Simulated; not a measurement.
# ZrS2 (P1): convergence with wavefunction cutoff

Aim: find how far wavefunction cutoff must go before the results for ZrS2 settle, at r2SCAN. This setting moves, with any that are tied to it; all else stays.

Everything below comes from runs of the program. Logs are shortened: lines on timing, memory, paths and dates and some standing lists are left out, and cuts for length are marked.

## 1. The cell of the first run

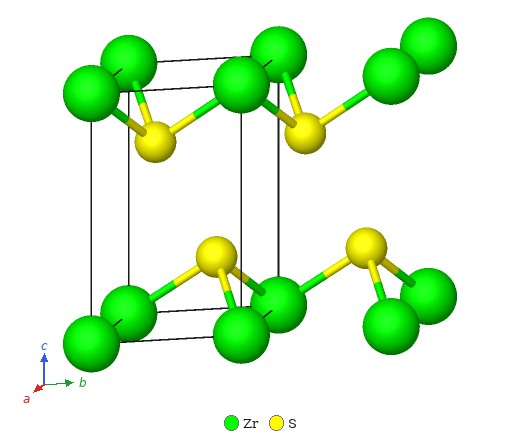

The structure, seen slightly off an axis (zirconium green, sulfur yellow).

The cell is a database's computed one.

The cell isn't the ideal one: atoms moved at random, drawn with an rms of 0.05 Å.

## 2. With wavefunction cutoff 200 eV

The input, input.yaml:

```yaml
crystal:
  lattice:
    - [3.6913825498, 0.0, 0.0]
    - [-1.8456912749, 3.1968310632, 0.0]
    - [0.0, 0.0, 6.04107701]
  atoms:
    - { symbol: Zr, position: [0.002334, 0.001469, 0.000653] }
    - { symbol: S, position: [0.327143, 0.668184, 0.243608] }
    - { symbol: S, position: [0.672273, 0.346626, 0.755041] }
hamiltonian:
  xc: r2scan
  pseudopotentials: { kind: paw }
kpoints:
  mp_grid: { grid: [6, 6, 3] }
scf:
  occupations: { method: gaussian, width: 0.1 }
output:
  forces: true
  stress: true
  eigenvalues: true
basis:
  ecutwfc: "200 eV"
```

Potentials or basis: built-in PAW.

Run with:

```console
$ dft run input.yaml --threads 2 --pin off --max-ram 5632MiB --backend cpu --events-out ev --progress --plain --runs-dir out
```

The program printed:

```text
Warning: basis.ecutwfc = 200 eV is below the records' recommended 500 eV, and the density's cutoff is lower with it unless basis.ecutrho_ratio is high enough to keep the records' density cutoff: compare with a run at a higher cutoff
Warning: RAYON_NUM_THREADS=2 ignored (pool sized by the plan → 2); use --threads N
Engine: dft, x86_64-unknown-linux-gnu
Pseudopotentials: kind: paw
Pseudopotential: Zr, paw, valence charge 12, recommended cutoff 500 eV (meta_gga), Zr.paw
Pseudopotential: S, paw, valence charge 6, recommended cutoff 500 eV (meta_gga), S.paw
Functional definition: r2SCAN
  parameter k0 = 0.174
  parameter k1 = 0.065
  parameter a1 = 4.9479
  exchange = r2scan_x(k0 = k0, k1 = k1, a1 = a1)
  correlation = r2scan_c
Crystal: 3 atoms, lattice volume = 71.289 Å³
Basis set: ecut = 200 eV, 463 PW (Γ), exchange–correlation on 72×72×120 points (64 copies of the dense FFT grid, shifted against one another)
Bands: 16, of which v1, the nominal top of the filled ones, is band 12 counted from 1 (11 counted from 0)
Symmetry: 1 space group operations
Space group: P1 (ITA 1), of the structure as read, at distance tolerance 4.1e-5 Å
k-points: 56 of 108 (time reversal used)
Non-local potential: Zr, projectors of the file, l = 0: 3, l = 1: 2, l = 2: 2, l = 3: 2
Non-local potential: S, projectors of the file, l = 0: 2, l = 1: 2, l = 2: 2
PAW form: soft (Blöchl's): semilocal exchange-correlation on the pseudo side does not see the compensation charge
PAW frozen core: Zr, regenerated for the run's functional (the file was generated under x = pbe(κ = 0.804, μ = 0.2195149727645171), c = pbe(β = 0.06672455060314922))
PAW frozen core: S, regenerated for the run's functional (the file was generated under x = pbe(κ = 0.804, μ = 0.2195149727645171), c = pbe(β = 0.06672455060314922))
PAW one-centre angular grid: Zr, 590 points (default); XC on 160 Gauss nodes
PAW one-centre angular grid: S, 302 points (default); XC on 160 Gauss nodes
Initial density: superposition of atomic densities (neutral atoms: chi_scale 0, normalization atom), corrected by the library's trained network
Initial wavefunctions: pseudopotential atomic-orbital guess
Functional: x = r2scan, c = r2scan; τ floored in thin density (d = 2e-4 eV/Å³)
SCF iter   1: F=—  HF=-6010.003183 eV  |F-HF|=—  |Δ(HF+E_count)|=         —  Δρ=2.31e-2  dr2=3.20e-1  dr2_τ=1.07e-1  ethr=1.77e-3  ⟨swp⟩=5.3  Hψ=4456  notcnv=0
preconditioner: auto → Resta (q_TF=auto, 2.276 Å⁻¹)  ε∞=5.4  [insulator: Δε(μ)=1.481 eV  Ē_g=8.413 eV  σ=0.100 eV  W_gap=1.00  n_scr=22 (ndim 8)  ℏωp=17.6 eV  f_vac=0.023  D(μ)=0.00/eV (n_scr^D=0)  ε∞_Penn≈5.4]
SCF iter   2: F=—  HF=-6009.986147 eV  |F-HF|=—  |Δ(HF+E_count)|=   1.70e-2  Δρ=1.08e-2  dr2=3.63e-2  dr2_τ=6.76e-3  ethr=1.33e-3  ⟨swp⟩=2.5  Hψ=1882  notcnv=0
SCF iter   3: F=—  HF=-6009.990040 eV  |F-HF|=—  |Δ(HF+E_count)|=   3.89e-3  Δρ=2.80e-3  dr2=2.23e-3  dr2_τ=4.58e-4  ethr=1.51e-4  ⟨swp⟩=2.0  Hψ=1736  notcnv=0
SCF iter   4: F=—  HF=-6009.990934 eV  |F-HF|=—  |Δ(HF+E_count)|=   8.94e-4  Δρ=3.71e-4  dr2=8.23e-5  dr2_τ=5.92e-6  ethr=9.31e-6  ⟨swp⟩=3.0  Hψ=1675  notcnv=0
SCF iter   5: F=—  HF=-6009.990970 eV  |F-HF|=—  |Δ(HF+E_count)|=   3.57e-5  Δρ=7.19e-5  dr2=7.76e-6  dr2_τ=2.87e-7  ethr=3.43e-7  ⟨swp⟩=2.2  Hψ=1249  notcnv=0
SCF iter   6: F=—  HF=-6009.990971 eV  |F-HF|=—  |Δ(HF+E_count)|=   1.03e-6  Δρ=2.36e-5  dr2=6.48e-7  dr2_τ=4.24e-8  ethr=3.23e-8  ⟨swp⟩=2.0  Hψ=1312  notcnv=0
SCF iter   7: F=-6009.990971 eV  HF=-6009.990971 eV  |F-HF|=4.95e-9  |Δ(HF+E_count)|=   1.00e-7  Δρ=5.82e-6  dr2=3.34e-8  dr2_τ=1.05e-9  ethr=4.17e-10  ⟨swp⟩=4.6  Hψ=3282  notcnv=0
SCF 1 converged in 7 iterations: F = -6009.990971 eV  dr2 = 3.34e-8
SCF converged after 7 iterations
Free energy (F): -6009.990971 eV
Harris-Foulkes:  -6009.990971 eV  (|F-HF|=4.95e-9)
Internal energy: -6009.990971 eV  (E = F + TS)
E sigma→0 (E₀):  -6009.990971 eV
Fermi energy:    6.896859 eV
--- Per-component energies (eV) ---
  E_band       = -197.274713
  E_kinetic    = 538.211056
  E_local      = -1337.552715  (includes V_loc(G=0)·N_el)
  E_nonlocal   = 133.659103
  E_hartree    = 467.294450
  E_xc         = -338.107161
  E_vxc        = -398.117084  (∫ρ·V_xc dr)
  E_paw        = -4188.192807  (= ΣΔE_a)
  E_vpaw       = -89.057807  (= ΣTr[D̂ρ^β])
  E_aug_tail   = -0.000054  (compensation charges beyond the density's cutoff)
  E_vtau       = 20.992692  (kinetic-family band-sum trace: ∫τ·v_τ [+ j·A + Jᵃ·Aᵃ] dr)
  E_ewald      = -1284.918567
  E_core_change = -0.384275  (= ΣΔE_core)
  E_smearing   = -0.000000  (= −TS)
  E_closure    = -0.000000  (closes the sum)
  Σ components = -6009.990971   (vs F -6009.990971, Δ=0.00e0)
--- Forces (eV/Å), atoms counted from 1 ---
  atom   1  Zr    -0.02503829     0.02745611    -0.10437135
  atom   2  S      0.08409767     0.10370325    -0.32900825
  atom   3  S     -0.05906535    -0.13114457     0.43337221
  max |Σ_I F_I| component: 1.48e-5 eV/Å
--- Stress (GPa, compression-positive) ---
       -1.083802      -0.123945       0.455614
       -0.123945      -0.741047       0.747443
        0.455614       0.747443      -2.091735
  P = ⅓ Tr σ = -1.3055 GPa (-13.055 kbar)
--- Band table (eV; the first three rows and the last of 56) ---
  k-point 0: bands = ["-44.9098", "-22.0455", "-21.9440", "-21.9390", "-6.7634", "-5.3306", "1.9527", "3.5041", "3.5419", "6.1783", "6.2050", "6.2612", "8.1447", "8.1888", "8.8908", "11.3437"]
  k-point 1: bands = ["-44.9135", "-22.0970", "-21.9542", "-21.9493", "-6.6118", "-5.5832", "2.6021", "3.5149", "3.5582", "5.0723", "6.0988", "6.1112", "8.0914", "8.1335", "9.2014", "11.5707"]
  k-point 2: bands = ["-44.9042", "-22.0401", "-21.9984", "-21.9347", "-6.4729", "-5.3955", "2.3373", "3.2793", "3.6954", "4.7740", "5.6348", "6.2159", "8.1629", "8.8843", "9.2300", "11.1593"]
  k-point 55: bands = ["-44.8925", "-22.1975", "-22.0225", "-21.9814", "-5.8167", "-5.2626", "1.8812", "3.1808", "3.6913", "3.9843", "5.2464", "5.2623", "7.5626", "9.8122", "10.1185", "11.8219"]
```

Run time: 4.7 s. Hardware: 2 threads of Intel Xeon at 2.50GHz (Skylake/Cascade Lake), shared host; peak memory 0.37 GiB.

Results:

```
Free energy            : -6009.9910 eV
Pressure               : -1.3 GPa
Largest force          : 0.457 eV/Å
Band gap on the k mesh : 1.28 eV, indirect (least direct gap 1.88 eV)
```

## 3. With wavefunction cutoff 250 eV

Edit input.yaml of step 2 so:

```diff
@@ -21,2 +21,2 @@
 basis:
-  ecutwfc: "200 eV"
+  ecutwfc: "250 eV"
```

Potentials or basis: built-in PAW.

Run with:

```console
$ dft run input.yaml --threads 2 --pin off --max-ram 5632MiB --backend cpu --events-out ev --progress --plain --runs-dir out
```

Wall time 5.8 s (2 threads of Intel Xeon at 2.50GHz (Skylake/Cascade Lake), shared host); peak memory 0.4 GiB.

What came out:

```
Free energy            : -6011.6587 eV
Pressure               : -1.4 GPa
Largest force          : 0.491 eV/Å
Band gap on the k mesh : 1.29 eV, indirect (least direct gap 1.90 eV)
```

## 4. With wavefunction cutoff 300 eV

Edit input.yaml of step 3 so:

```diff
@@ -21,2 +21,2 @@
 basis:
-  ecutwfc: "250 eV"
+  ecutwfc: "300 eV"
```

Run with:

```console
$ dft run input.yaml --threads 2 --pin off --max-ram 5632MiB --backend cpu --events-out ev --progress --plain --runs-dir out
```

It took 7.1 s on 2 threads of Intel Xeon at 2.50GHz (Skylake/Cascade Lake), shared host; peak memory 0.45 GiB.

What came out:

```yaml
Free_energy: -6011.9545 eV
Pressure: -1.8 GPa
Largest_force: 0.533 eV/Å
Band_gap_on_the_k_mesh: 1.29 eV, indirect (least direct gap 1.90 eV)
```

## 5. With wavefunction cutoff 350 eV

Edit input.yaml of step 4 so:

```diff
@@ -21,2 +21,2 @@
 basis:
-  ecutwfc: "300 eV"
+  ecutwfc: "350 eV"
```

Run with:

```console
$ dft run input.yaml --threads 2 --pin off --max-ram 5632MiB --backend cpu --events-out ev --progress --plain --runs-dir out
```

Wall time 8.2 s (2 threads of Intel Xeon at 2.50GHz (Skylake/Cascade Lake), shared host); peak memory 0.48 GiB.

Results:

```
Free energy            : -6011.9999 eV
Pressure               : -1.9 GPa
Largest force          : 0.543 eV/Å
Band gap on the k mesh : 1.29 eV, indirect (least direct gap 1.91 eV)
```

## 6. With wavefunction cutoff 400 eV

Edit input.yaml of step 5 so:

```diff
@@ -21,2 +21,2 @@
 basis:
-  ecutwfc: "350 eV"
+  ecutwfc: "400 eV"
```

Potentials or basis: built-in PAW.

Run with:

```console
$ dft run input.yaml --threads 2 --pin off --max-ram 5632MiB --backend cpu --events-out ev --progress --plain --runs-dir out
```

It took 9.8 s on 2 threads of Intel Xeon at 2.50GHz (Skylake/Cascade Lake), shared host; peak memory 0.5 GiB.

Results (log left out):

```yaml
Free_energy: -6012.0088 eV
Pressure: -1.9 GPa
Largest_force: 0.545 eV/Å
Band_gap_on_the_k_mesh: 1.29 eV, indirect (least direct gap 1.91 eV)
```

## 7. With wavefunction cutoff 450 eV

Edit input.yaml of step 6 so:

```diff
@@ -21,2 +21,2 @@
 basis:
-  ecutwfc: "400 eV"
+  ecutwfc: "450 eV"
```

Run with:

```console
$ dft run input.yaml --threads 2 --pin off --max-ram 5632MiB --backend cpu --events-out ev --progress --plain --runs-dir out
```

It took 12 s on 2 threads of Intel Xeon at 2.50GHz (Skylake/Cascade Lake), shared host; peak memory 0.53 GiB.

Results (log left out):

| Property | Result |
| --- | --- |
| Free energy | -6012.0128 eV |
| Pressure | -1.9 GPa |
| Largest force | 0.545 eV/Å |
| Band gap on the k mesh | 1.29 eV, indirect (least direct gap 1.91 eV) |

## 8. With wavefunction cutoff 500 eV

Edit input.yaml of step 7 so:

```diff
@@ -21,2 +21,2 @@
 basis:
-  ecutwfc: "450 eV"
+  ecutwfc: "500 eV"
```

Run with:

```console
$ dft run input.yaml --threads 2 --pin off --max-ram 5632MiB --backend cpu --events-out ev --progress --plain --runs-dir out
```

Wall time 13 s (2 threads of Intel Xeon at 2.50GHz (Skylake/Cascade Lake), shared host); peak memory 0.54 GiB.

Results (log left out):

```yaml
Free_energy: -6012.0156 eV
Pressure: -1.9 GPa
Largest_force: 0.544 eV/Å
Band_gap_on_the_k_mesh: 1.29 eV, indirect (least direct gap 1.91 eV)
```

## 9. With wavefunction cutoff 600 eV

Edit input.yaml of step 8 so:

```diff
@@ -21,2 +21,2 @@
 basis:
-  ecutwfc: "500 eV"
+  ecutwfc: "600 eV"
```

Potentials or basis: built-in PAW.

Run with:

```console
$ dft run input.yaml --threads 2 --pin off --max-ram 5632MiB --backend cpu --events-out ev --progress --plain --runs-dir out
```

Wall time 17 s (2 threads of Intel Xeon at 2.50GHz (Skylake/Cascade Lake), shared host); peak memory 0.54 GiB.

It converged, with:

```
Free energy            : -6012.0191 eV
Pressure               : -1.9 GPa
Largest force          : 0.544 eV/Å
Band gap on the k mesh : 1.29 eV, indirect (least direct gap 1.91 eV)
```

## 10. With wavefunction cutoff 800 eV

Edit input.yaml of step 9 so:

```diff
@@ -21,2 +21,2 @@
 basis:
-  ecutwfc: "600 eV"
+  ecutwfc: "800 eV"
```

Run with:

```console
$ dft run input.yaml --threads 2 --pin off --max-ram 5632MiB --backend cpu --events-out ev --progress --plain --runs-dir out
```

Wall time 21 s (2 threads of Intel Xeon at 2.50GHz (Skylake/Cascade Lake), shared host); peak memory 0.71 GiB.

The run converged. Its results:

```
Free energy            : -6012.0215 eV
Pressure               : -1.9 GPa
Largest force          : 0.545 eV/Å
Band gap on the k mesh : 1.29 eV, indirect (least direct gap 1.91 eV)
```

## 11. The series at a glance

```csv
wavefunction cutoff,"energy less the tightest run, at zero smearing (meV/atom)",pressure (GPa),largest force (eV/Å),gap on the mesh (eV),SCF cycles,CPU time (s),peak memory (GiB)
200 eV,676.85,-1.31,0.457,1.277,7,8.5,0.37
250 eV,120.95,-1.41,0.491,1.286,7,10,0.4
300 eV,22.35,-1.81,0.533,1.288,6,13,0.45
350 eV,7.20,-1.89,0.543,1.291,6,15,0.48
400 eV,4.23,-1.90,0.545,1.292,6,18,0.5
450 eV,2.90,-1.91,0.545,1.293,6,23,0.53
500 eV,1.97,-1.91,0.544,1.293,6,25,0.54
600 eV,0.81,-1.90,0.544,1.293,6,32,0.54
800 eV,0.00,-1.91,0.545,1.293,6,40,0.71
```

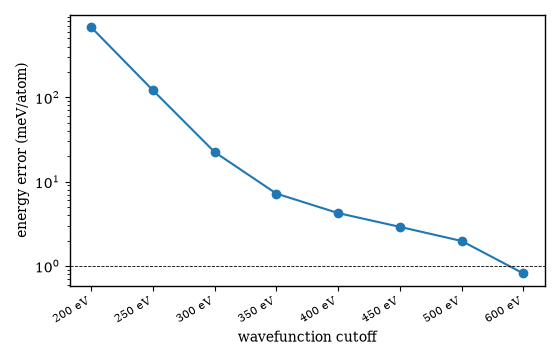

Size of the energy error against the tightest run, which is left out; errors under 0.01 meV/atom are drawn at 0.01, and the dashed line marks 1 meV/atom.

Against the tightest run, the energy stays within 1 meV/atom from 600 eV on; the pressure stays within 0.1 GPa from 300 eV on; the largest force stays within 0.005 eV/Å from 350 eV on; the gap on the mesh stays within 0.01 eV from 250 eV on. The tightest run that finished is the yardstick and may itself not be fully converged.

Caveats: odd divisions of the mesh miss points on the zone boundary, where band edges often lie, so the gap on the mesh can be too wide.
